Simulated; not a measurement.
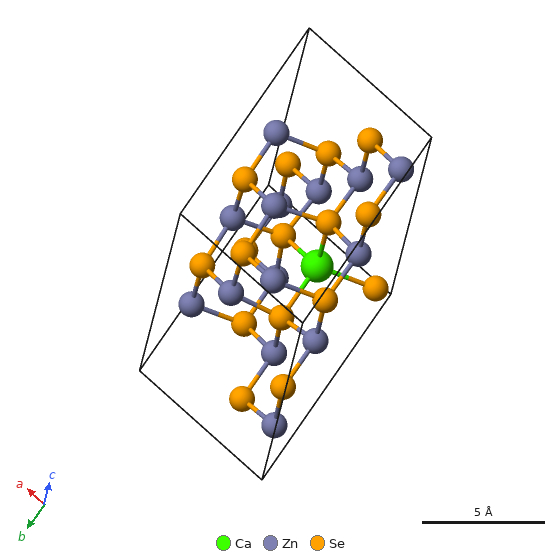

Drawn in the ball-and-stick manner and seen from a general direction. The edges of the supercell are marked. The host is ZnSe, in a cell of 32 sites, and the cell is neutral.

> What defect is present?

Calcium on a zinc site (a substitutional impurity). It is bonded to four Se in a tetrahedral arrangement at about 2.8 Å.

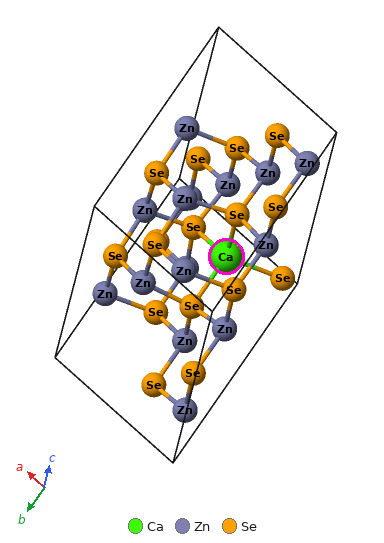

The same cell with a ring at the defect's site.

The atoms were relaxed in the host's cell with DFT PBE, scalar-relativistic, plane waves, PAW.

Cost: the PBE relaxation behind this (32 atoms in its input) needed 49 s of wall time on 8 threads of Arm Neoverse V1, with a peak memory of 2.3 GiB. The machine was shared with other jobs. The program was a development build.
